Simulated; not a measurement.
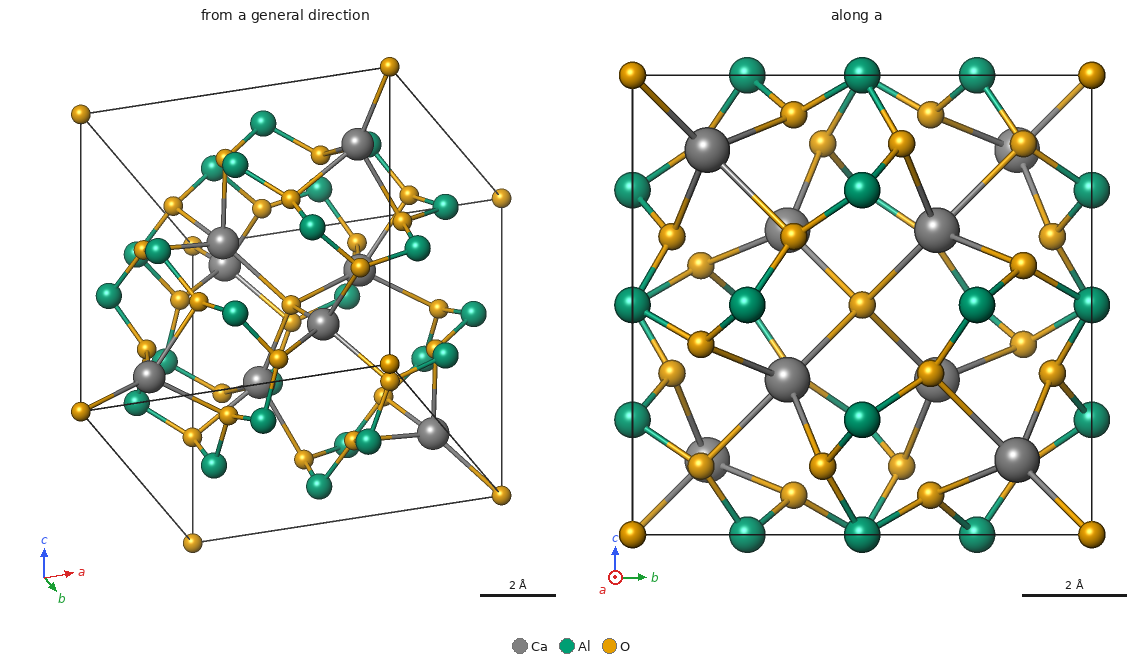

Structure drawing (ball-and-stick), viewed from a general direction and along the a axis. One conventional unit cell is framed, with atoms on its boundary repeated.

The box has a = 8.86 Å, b = 8.86 Å, c = 8.86 Å, α = 90.00°, β = 90.00°, γ = 90.00°.

Sticks mark Al–O up to 2.23 Å, Ca–O up to 3.09 Å (cut-off distances).

The composition is Ca₄Al₆O₁₃.

**To which lattice type does it belong?**

Body-centred cubic.

**Describe the environment of the Ca atoms.**

Each Ca has four O at about 2.5 Å.

**Describe the bonded network.**

The bonds build a three-dimensional framework.

The initial geometry was a structure as deposited in the Crystallography Open Database. The atoms were relaxed in a fixed cell with the program, DFT, PBE, plane-wave PAW, scalar-relativistic.

Time and hardware: the run behind this (23 atoms in its input) took 85 s of wall time on one thread of Arm Neoverse V1. The host was shared, and the program was a development build.
